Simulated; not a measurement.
## Electronic structure of TaSi31 (cell with a defect) in real space

Input

```
crystal:
  lattice:
    - [-5.4700936474, -5.4700936474, -5.4700936474]
    - [5.4700936474, 5.4700936474, -5.4700936474]
    - [5.4700936474, -5.4700936474, 5.4700936474]
  atoms:
    - { symbol: Ta, position: [0.5, 0.75, 0.5], spin: 0.2 }
    - { symbol: Si, position: [0.5, 0.5, 0.75] }
    - { symbol: Si, position: [0.25, 0.75, 0.75] }
    - { symbol: Si, position: [0.5, 0.25, 0.0] }
    - { symbol: Si, position: [0.25, 0.5, 0.0] }
    - { symbol: Si, position: [0.0, 0.75, 0.0] }
    - { symbol: Si, position: [0.5, 0.0, 0.25] }
    - { symbol: Si, position: [0.25, 0.25, 0.25] }
    - { symbol: Si, position: [0.0, 0.5, 0.25] }
    - { symbol: Si, position: [0.75, 0.75, 0.25] }
    - { symbol: Si, position: [0.25, 0.0, 0.5] }
    - { symbol: Si, position: [0.0, 0.25, 0.5] }
    - { symbol: Si, position: [0.75, 0.5, 0.5] }
    - { symbol: Si, position: [0.0, 0.0, 0.75] }
    - { symbol: Si, position: [0.75, 0.25, 0.75] }
    - { symbol: Si, position: [0.75, 0.0, 0.0] }
    - { symbol: Si, position: [0.5, 0.75, 0.75], spin: 0.2 }
    - { symbol: Si, position: [0.5, 0.5, 0.0] }
    - { symbol: Si, position: [0.25, 0.75, 0.0] }
    - { symbol: Si, position: [0.5, 0.25, 0.25] }
    - { symbol: Si, position: [0.25, 0.5, 0.25], spin: 0.2 }
    - { symbol: Si, position: [0.0, 0.75, 0.25] }
    - { symbol: Si, position: [0.5, 0.0, 0.5], spin: 0.2 }
    - { symbol: Si, position: [0.25, 0.25, 0.5] }
    - { symbol: Si, position: [0.0, 0.5, 0.5] }
    - { symbol: Si, position: [0.75, 0.75, 0.5], spin: 0.2 }
    - { symbol: Si, position: [0.25, 0.0, 0.75] }
    - { symbol: Si, position: [1.0, 0.25, 0.75] }
    - { symbol: Si, position: [0.75, 0.5, 0.75] }
    - { symbol: Si, position: [0.0, 0.0, 0.0] }
    - { symbol: Si, position: [0.75, 0.25, 0.0] }
    - { symbol: Si, position: [0.75, 1.0, 0.25] }
  host:
    lattice:
      - [0.0, 2.7350468237, 2.7350468237]
      - [2.7350468237, 0.0, 2.7350468237]
      - [2.7350468237, 2.7350468237, 0.0]
    atoms:
      - { symbol: Si, position: [0.25, 0.25, 0.25] }
      - { symbol: Si, position: [0.0, 0.0, 0.0] }
basis:
  ecutwfc: 420
  xc_grid: 2
kpoints:
  mp_grid: { grid: [2, 2, 2], shift: [0.5, 0.5, 0.5] }
hamiltonian:
  xc: pbe
scf:
  occupations: { method: gaussian, width: 0.02 }
  lower_state_search: "off"
output:
  forces: true
  stress: false
  eigenvalues: true
  populations: true
  charged_corrections:
    defect_position: [0.5, 0.75, 0.5]
    epsilon: [[12.9837, 0.0, 0.0], [0.0, 12.9837, 0.0], [0.0, 0.0, 12.9837]]
  write_density: true
  write_potential: true
  elf: true
  volumetric_format: npy
magnetization:
  spin_polarized: true
relax:
  adjacent_minimum: "off"
  f_tol: 0.03
  max_steps: 40
```

Command:

```sh
dft run input.yaml --threads 8 --pin off --max-ram 16384MiB --backend cpu --events-out ev --progress --plain --runs-dir out
```

The fields are those of the relaxed geometry.

Spin-polarised.

The calculation used DFT PBE, scalar-relativistic, plane waves, PAW.

Core electrons are frozen (PAW), and the valence fields are smoothed inside the atomic spheres.

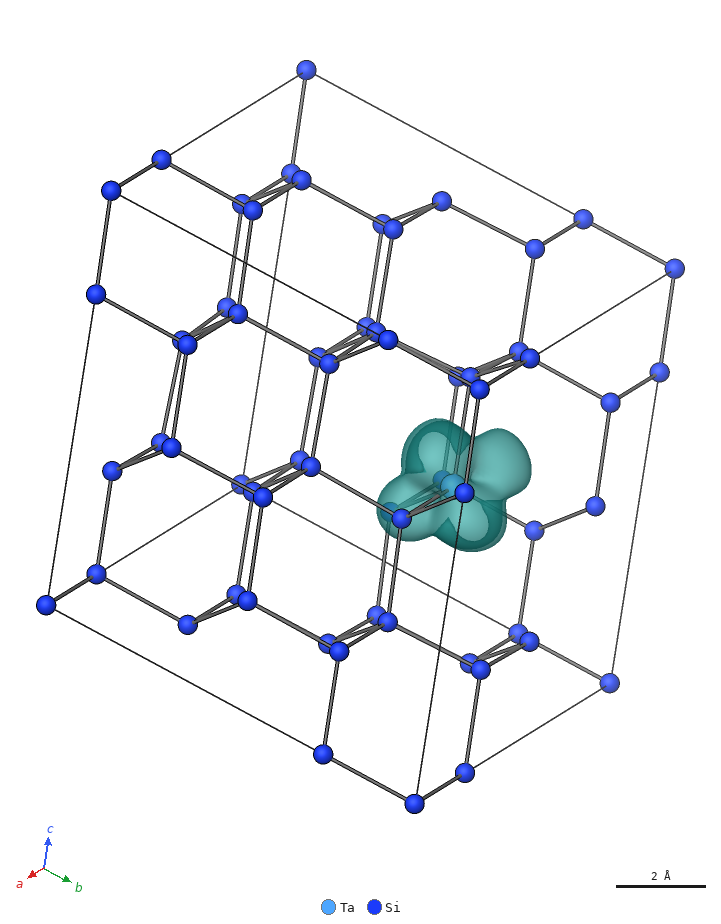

Figure 1. Isosurfaces of the spin density (up minus down) at +0.015 (teal) and −0.015 e/Å³ (pink), seen slightly off an axis. Sticks mark near contacts.

Describe the spin distribution.

Answer. The largest spin moments sit on Ta: +0.4 μB in one cell of 32 atoms: with much of the spin spread outside that site. The cell of the calculation (32 atoms) carries 1.0 μB of net spin moment. Only one sign reaches the isovalue.

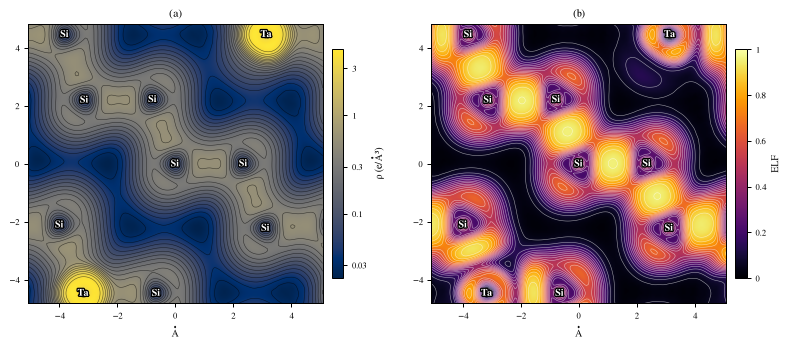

Figure 2. (a) valence pseudo-density; (b) ELF on the (001) plane of the calculation cell.

What does the map show?

Answer.
- The plane passes through Ta and Si nuclei.
- Si–Si (2.36 Å): ρ at the midpoint is about 0.56 e/Å³; the ELF peaks at about 0.95 between the atoms.
- Ta–Si (2.50 Å): ρ is about 0.59 e/Å³ halfway; the ELF peaks at about 0.95 in the valence shell of Si, 0.9 Å from its nucleus, and is about 0.75 at the midpoint.
- Between the atoms the lowest density in this plane is 0.02 e/Å³.
- The features right at Ta lie inside the PAW spheres, where the map follows smoothed inner orbitals and isn't to be read closely.

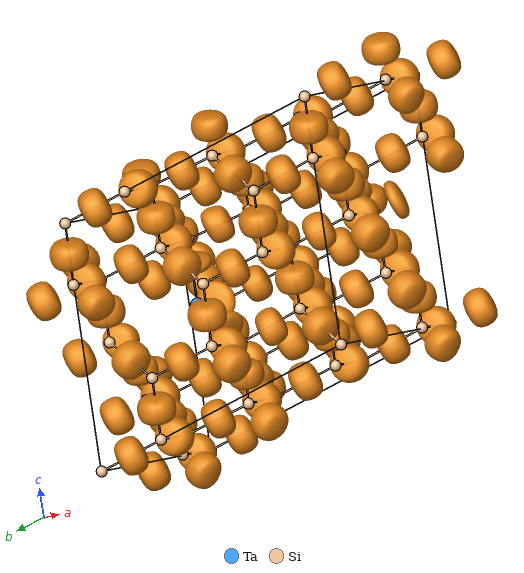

Figure 3. Isosurface of the ELF at 0.8 (orange), seen at an oblique angle. Core shells and regions of very low density are left out. Sticks mark near contacts.

Identify the bonds, lone pairs and shells in this picture.

Answer. The surface consists of 60 regions between bonded Si–Si atoms and four lobes of the valence shell of Si pointing towards Ta (polar bonds), counted in one cell of 32 atoms. Regions shared between cells count once. Along the contacts the grid gives the following. Si–Si (2.35 Å): the ELF peaks at about 0.95 between the atoms.

Does the calculation make it a metal, or give it a gap?

Answer. It is gapless in this calculation (a metal or semimetal).

The PBE relaxation behind this (32 atoms in its input) needed 37 s (wall time) on 8 threads of Arm Neoverse V1, with a peak memory of 1.6 GiB. The machine was shared, so the time is rough. The program was a development build.
